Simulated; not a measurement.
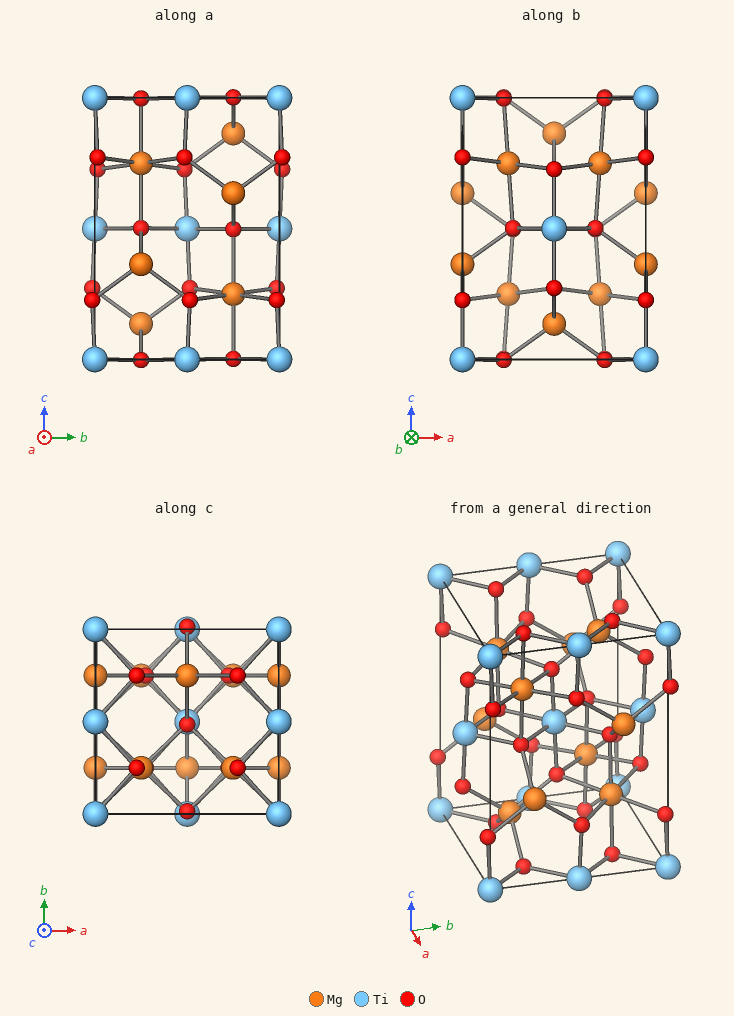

Drawn in the ball-and-stick manner and seen along the a axis, along the b axis, along the c axis and from a general direction. The edges of the conventional unit cell are marked.

Edges and angles: a = 5.93 Å, b = 5.97 Å, c = 8.46 Å, α = 90.00°, β = 90.00°, γ = 90.00°.

The composition is Mg2TiO4.

Question: What are the crystal system and the lattice centring?

Answer: Body-centred orthorhombic.

Question: Which atoms are bonded to Ti?

Answer: Each Ti has six O in an octahedral arrangement at about 1.9 to 2.0 Å. Some metal-metal contacts may not be counted.

Question: Describe the bonded network.

Answer: The bonds build a three-dimensional framework.

The structure comes from a structure listed in the Materials Project. Earlier steps of the study may have refined or changed the cell and positions. The program was used for an electronic-structure calculation on it.

At this level of theory the cell isn't at rest (compressed, at 5 GPa), so its distances can differ from those at equilibrium, the more so the softer the solid.

The PBE band structure behind this (14 atoms in its input) took 8.1 s on one NVIDIA H100 GPU, with 2 threads of AMD EPYC 7R13 (Zen 3). The host was shared, so the time is rough. The program was a development build.
